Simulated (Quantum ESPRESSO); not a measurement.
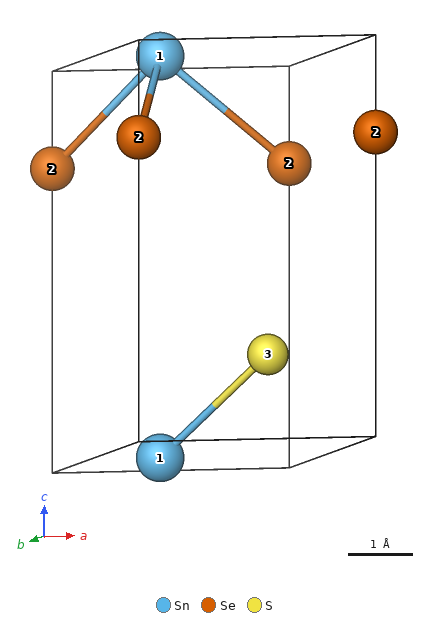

*The structure (ball-and-stick view of the cell of the calculation, seen at an oblique angle; atoms are numbered from 1 in the order of the input). An atom can appear more than once, as a periodic image.*

**Electronic-structure run of SnSeS (part 1 of 2)**

SnSeS (3 atoms in the cell), computed with Kohn-Sham DFT of a periodic cell, LDA, GBRV 1.5 LDA, no spin polarisation (Quantum ESPRESSO 7.5).

The structure derives from a Materials Project entry.

Log:
```
This program is part of the open-source Quantum ESPRESSO suite
     for quantum simulation of materials; please cite
         "P. Giannozzi et al., J. Phys.:Condens. Matter 21 395502 (2009);
         "P. Giannozzi et al., J. Phys.:Condens. Matter 29 465901 (2017);
         "P. Giannozzi et al., J. Chem. Phys. 152 154105 (2020);
          URL
     in publications or presentations arising from this work. More details at

     Message from routine setup:
     using ibrav=0 with symmetry is DISCOURAGED, use correct ibrav instead

     K-points division:     npool     =       2
     Subspace diagonalization in iterative solution of the eigenvalue problem:
     a serial algorithm will be used

     G-vector sticks info
     --------------------
     sticks:   dense  smooth     PW     G-vecs:    dense   smooth      PW
     Sum        1891     955    271               112703    39933    6183

     Using Slab Decomposition

     bravais-lattice index     =            0
     lattice parameter (alat)  =       8.0000  a.u.
     unit-cell volume          =     525.8739 (a.u.)^3
     number of atoms/cell      =            3
     number of atomic types    =            3
     number of electrons       =        26.00
     number of Kohn-Sham states=           20
     kinetic-energy cutoff     =      68.0000  Ry
     charge density cutoff     =     544.0000  Ry
     scf convergence threshold =      6.0E-10
     mixing beta               =       0.5000
     number of iterations used =            8  plain     mixing
     Exchange-correlation=  SLA  PZ   NOGX NOGC
                           (   1   1   0   0   0   0   0)

     celldm(1)=   8.000000  celldm(2)=   0.000000  celldm(3)=   0.000000
     celldm(4)=   0.000000  celldm(5)=   0.000000  celldm(6)=   0.000000

     crystal axes: (cart. coord. in units of alat)
               a(1) = (   0.888219   0.000000   0.000000 )
               a(2) = (  -0.444110   0.769220   0.000000 )
               a(3) = (   0.000000   0.000000   1.503283 )

     reciprocal axes: (cart. coord. in units 2 pi/alat)
               b(1) = (  1.125848  0.650009 -0.000000 )
               b(2) = (  0.000000  1.300018  0.000000 )
               b(3) = (  0.000000 -0.000000  0.665211 )

     PseudoPot. # 1 for Sn read from file:
     sn_lda_v1.4.uspp.F.UPF
     Pseudo is Ultrasoft + core correction, Zval = 14.0
     Generated by new atomic code, or converted to UPF format
     Using radial grid of  891 points,  6 beta functions with:
                l(1) =   0
                l(2) =   0
                l(3) =   1
                l(4) =   1
                l(5) =   2
                l(6) =   2
     Q(r) pseudized with  8 coefficients,  rinner =    1.350   1.350   1.350
                                                       1.350   1.350

     PseudoPot. # 2 for Se read from file:
     se_lda_v1.uspp.F.UPF
     Pseudo is Ultrasoft + core correction, Zval =  6.0
     Generated by new atomic code, or converted to UPF format
     Using radial grid of  877 points,  6 beta functions with:
                l(1) =   0
                l(2) =   0
                l(3) =   1
                l(4) =   1
                l(5) =   2
                l(6) =   2
     Q(r) pseudized with  8 coefficients,  rinner =    1.300   1.300   1.300
                                                       1.300   1.300

     PseudoPot. # 3 for S  read from file:
     s_lda_v1.4.uspp.F.UPF
     Pseudo is Ultrasoft + core correction, Zval =  6.0
     Generated by new atomic code, or converted to UPF format
     Using radial grid of  907 points,  6 beta functions with:
                l(1) =   0
                l(2) =   0
                l(3) =   1
                l(4) =   1
                l(5) =   2
                l(6) =   2
     Q(r) pseudized with  8 coefficients,  rinner =    1.300   1.300   1.300
                                                       1.300   1.300

     atomic species   valence    mass     pseudopotential
     Sn               14.00   118.71000     Sn( 1.00)
     Se                6.00    78.97100     Se( 1.00)
     S                 6.00    32.06000     S ( 1.00)

      6 Sym. Ops. (no inversion) found

   Cartesian axes

     site n.     atom                  positions (alat units)
         1        Sn     tau(   1) = (  -0.0000000   0.5128136   0.0114942  )
         2        Se     tau(   2) = (   0.0000000   0.0000000   1.1390532  )
         3        S      tau(   3) = (   0.4441096   0.2564068   0.3527372  )

     number of k points=    35  Fermi-Dirac smearing, width (Ry)=  0.0037
                       cart. coord. in units 2pi/alat
        k(    1) = (   0.0000000   0.0000000   0.0000000), wk =   0.0078125
        k(    2) = (   0.0000000   0.0000000   0.1663027), wk =   0.0156250
        k(    3) = (   0.0000000   0.0000000  -0.3326054), wk =   0.0078125
        k(    4) = (   0.0000000   0.1625022   0.0000000), wk =   0.0468750
        k(    5) = (   0.0000000   0.1625022   0.1663027), wk =   0.0468750
        k(    6) = (   0.0000000   0.1625022  -0.3326054), wk =   0.0468750
        k(    7) = (   0.0000000   0.3250044   0.0000000), wk =   0.0468750
        k(    8) = (   0.0000000   0.3250044   0.1663027), wk =   0.0468750
        k(    9) = (   0.0000000   0.3250044  -0.3326054), wk =   0.0468750
        k(   10) = (   0.0000000   0.4875066   0.0000000), wk =   0.0468750
        k(   11) = (   0.0000000   0.4875066   0.1663027), wk =   0.0468750
        k(   12) = (   0.0000000   0.4875066  -0.3326054), wk =   0.0468750
        k(   13) = (   0.0000000  -0.6500088   0.0000000), wk =   0.0234375
        k(   14) = (   0.0000000  -0.6500088   0.1663027), wk =   0.0468750
        k(   15) = (   0.0000000  -0.6500088  -0.3326054), wk =   0.0234375
        k(   16) = (   0.1407310   0.2437533   0.0000000), wk =   0.0468750
        k(   17) = (   0.1407310   0.2437533   0.1663027), wk =   0.0937500
        k(   18) = (   0.1407310   0.2437533  -0.3326054), wk =   0.0468750
        k(   19) = (   0.1407310   0.4062555   0.0000000), wk =   0.0937500
        k(   20) = (   0.1407310   0.4062555   0.1663027), wk =   0.0937500
        k(   21) = (   0.1407310   0.4062555  -0.3326054), wk =   0.0937500
        k(   22) = (   0.1407310   0.5687577   0.0000000), wk =   0.0937500
        k(   23) = (   0.1407310   0.5687577   0.1663027), wk =   0.0937500
        k(   24) = (   0.1407310   0.5687577  -0.3326054), wk =   0.0937500
        k(   25) = (   0.2814621   0.4875066   0.0000000), wk =   0.0468750
        k(   26) = (   0.2814621   0.4875066   0.1663027), wk =   0.0937500
        k(   27) = (   0.2814621   0.4875066  -0.3326054), wk =   0.0468750
        k(   28) = (   0.2814621   0.6500088   0.0000000), wk =   0.0468750
        k(   29) = (   0.2814621   0.6500088   0.1663027), wk =   0.0937500
        k(   30) = (   0.2814621   0.6500088  -0.3326054), wk =   0.0468750
        k(   31) = (   0.0000000  -0.1625022   0.1663027), wk =   0.0468750
        k(   32) = (   0.0000000  -0.3250044   0.1663027), wk =   0.0468750
        k(   33) = (   0.0000000  -0.4875066   0.1663027), wk =   0.0468750
        k(   34) = (  -0.1407310  -0.4062555   0.1663027), wk =   0.0937500
        k(   35) = (  -0.1407310  -0.5687577   0.1663027), wk =   0.0937500

     Dense  grid:   112703 G-vectors     FFT dimensions: (  54,  54,  90)

     Smooth grid:    39933 G-vectors     FFT dimensions: (  40,  40,  64)

     Initial potential from superposition of free atoms

     starting charge      24.9999, renormalised to      26.0000
     Starting wfcs are   17 randomized atomic wfcs +    3 random wfcs

     Self-consistent Calculation

     iteration #  1     ecut=    68.00 Ry     beta= 0.50
     Davidson diagonalization with overlap
     ethr =  1.00E-02,  avg # of iterations =  8.1

     total energy              =    -226.12094557 Ry
     estimated scf accuracy    <       0.49854806 Ry

     iteration #  2     ecut=    68.00 Ry     beta= 0.50
     Davidson diagonalization with overlap
     ethr =  1.92E-03,  avg # of iterations =  2.1

     total energy              =    -226.23304902 Ry
     estimated scf accuracy    <       0.08563714 Ry

     iteration #  3     ecut=    68.00 Ry     beta= 0.50
     Davidson diagonalization with overlap
     ethr =  3.29E-04,  avg # of iterations =  3.5

     total energy              =    -226.25303854 Ry
     estimated scf accuracy    <       0.01033341 Ry

     iteration #  4     ecut=    68.00 Ry     beta= 0.50
     Davidson diagonalization with overlap
     ethr =  3.97E-05,  avg # of iterations =  5.9

     total energy              =    -226.25468196 Ry
     estimated scf accuracy    <       0.00080039 Ry

     iteration #  5     ecut=    68.00 Ry     beta= 0.50
     Davidson diagonalization with overlap
     ethr =  3.08E-06,  avg # of iterations =  6.3

     total energy              =    -226.25485676 Ry
     estimated scf accuracy    <       0.00009233 Ry

     iteration #  6     ecut=    68.00 Ry     beta= 0.50
     Davidson diagonalization with overlap
     ethr =  3.55E-07,  avg # of iterations =  5.5

     total energy              =    -226.25490374 Ry
     estimated scf accuracy    <       0.00002267 Ry

     iteration #  7     ecut=    68.00 Ry     beta= 0.50
     Davidson diagonalization with overlap
     ethr =  8.72E-08,  avg # of iterations =  3.7

     total energy              =    -226.25491152 Ry
     estimated scf accuracy    <       0.00000127 Ry

     iteration #  8     ecut=    68.00 Ry     beta= 0.50
     Davidson diagonalization with overlap
     ethr =  4.90E-09,  avg # of iterations =  7.5

     total energy              =    -226.25491328 Ry
     estimated scf accuracy    <       0.00000057 Ry

     iteration #  9     ecut=    68.00 Ry     beta= 0.50
     Davidson diagonalization with overlap
     ethr =  2.21E-09,  avg # of iterations =  2.0

     total energy              =    -226.25491337 Ry
     estimated scf accuracy    <       0.00000002 Ry

     iteration # 10     ecut=    68.00 Ry     beta= 0.50
     Davidson diagonalization with overlap
     ethr =  8.45E-11,  avg # of iterations = 10.2

     total energy              =    -226.25491343 Ry
     estimated scf accuracy    <          7.4E-10 Ry

     iteration # 11     ecut=    68.00 Ry     beta= 0.50
     Davidson diagonalization with overlap
     ethr =  2.86E-12,  avg # of iterations =  9.5

     End of self-consistent calculation

          k = 0.0000 0.0000 0.0000 (  5011 PWs)   bands (ev):

   -15.5779 -15.5779 -15.5375 -15.5197 -15.5197  -8.2697  -6.5343  -0.3259
     4.5249   4.5249   5.1429   5.4029   5.4029   6.5770   8.5788  10.2229
    10.2229  13.3459  14.5160  14.5160

          k = 0.0000 0.0000 0.1663 (  5000 PWs)   bands (ev):

   -15.5779 -15.5779 -15.5374 -15.5197 -15.5197  -8.2245  -6.6327  -0.0397
     4.2952   4.5170   4.5170   5.4269   5.4269   7.2315   8.5904  10.1443
    10.1443  13.5427  14.3143  14.3150

          k = 0.0000 0.0000-0.3326 (  4976 PWs)   bands (ev):

   -15.5779 -15.5779 -15.5374 -15.5196 -15.5196  -8.1745  -6.7338   0.3031
     3.6307   4.5093   4.5093   5.4508   5.4508   7.6510   8.5942  10.0684
    10.0684  13.6931  14.0552  14.1504

          k = 0.0000 0.1625 0.0000 (  4992 PWs)   bands (ev):

   -15.5858 -15.5714 -15.5324 -15.5237 -15.5187  -8.1093  -6.4268  -0.3253
     3.4053   4.1652   4.4795   5.1762   5.4315   7.4639   9.2458  10.0190
    10.5391  13.3231  13.9473  14.5457

          k = 0.0000 0.1625 0.1663 (  4989 PWs)   bands (ev):

   -15.5858 -15.5714 -15.5324 -15.5237 -15.5187  -8.0647  -6.5208  -0.1021
     3.5217   4.2036   4.2813   4.7282   5.3702   7.6382   9.3724  10.2169
    10.5819  13.0134  13.8043  14.4740

          k = 0.0000 0.1625-0.3326 (  4982 PWs)   bands (ev):

   -15.5858 -15.5714 -15.5324 -15.5237 -15.5187  -8.0153  -6.6179   0.1675
     3.5143   3.8829   4.1998   4.6547   5.3885   7.8247   9.3370  10.4602
    10.4661  12.7099  13.8907  14.4612

          k = 0.0000 0.3250 0.0000 (  4974 PWs)   bands (ev):

   -15.6073 -15.5595 -15.5356 -15.5155 -15.5124  -7.6522  -6.1699  -0.5528
     2.0320   3.2842   3.5454   5.0872   5.3414   7.4406   9.4411  11.0367
    11.1453  12.2261  13.8271  14.5621

          k = 0.0000 0.3250 0.1663 (  4995 PWs)   bands (ev):

   -15.6073 -15.5595 -15.5357 -15.5155 -15.5124  -7.6097  -6.2475  -0.5225
     2.3048   3.3858   3.5940   4.5544   5.2391   7.1662   9.8751  11.2250
    11.6298  12.2500  13.6218  14.0093

          k = 0.0000 0.3250-0.3326 (  4980 PWs)   bands (ev):

   -15.6073 -15.5595 -15.5356 -15.5155 -15.5124  -7.5631  -6.3305  -0.3970
     2.1924   3.6170   3.7253   4.1491   5.1984   7.2713   9.9230  11.1935
    11.2049  12.2881  13.6865  14.5864

          k = 0.0000 0.4875 0.0000 (  4980 PWs)   bands (ev):

   -15.6304 -15.5540 -15.5441 -15.5004 -15.4996  -7.0060  -5.9750  -1.2569
     1.3176   2.7538   3.0726   4.7657   5.1983   6.7696   9.4845  11.1709
    11.2678  12.1007  14.3676  15.1015

          k = 0.0000 0.4875 0.1663 (  4978 PWs)   bands (ev):

   -15.6304 -15.5540 -15.5441 -15.5004 -15.4996  -6.9710  -6.0192  -1.3242
     1.3556   3.0968   3.1185   4.5583   5.0870   6.4901   9.7424  11.4403
    11.5717  11.9310  13.8154  15.1546

          k = 0.0000 0.4875-0.3326 (  4980 PWs)   bands (ev):

   -15.6305 -15.5540 -15.5441 -15.5004 -15.4996  -6.9320  -6.0724  -1.2930
     1.1589   3.1554   3.4313   4.5238   5.0051   6.5793   9.7984  10.7667
    11.6116  11.6968  14.8850  15.5121

          k = 0.0000-0.6500 0.0000 (  4994 PWs)   bands (ev):

   -15.6401 -15.5532 -15.5474 -15.4941 -15.4927  -6.5661  -6.0175  -1.6610
     1.0319   2.8106   2.9012   4.4691   5.1355   6.5396   9.3735  11.0864
    11.1532  12.2631  14.7804  15.5097

          k = 0.0000-0.6500 0.1663 (  4976 PWs)   bands (ev):
```

Run time: the LDA band structure behind this (3 atoms in its input) took 2.4 min of wall time on 2 MPI ranks of Intel Xeon 6975P-C (Granite Rapids). The host was shared with other jobs.
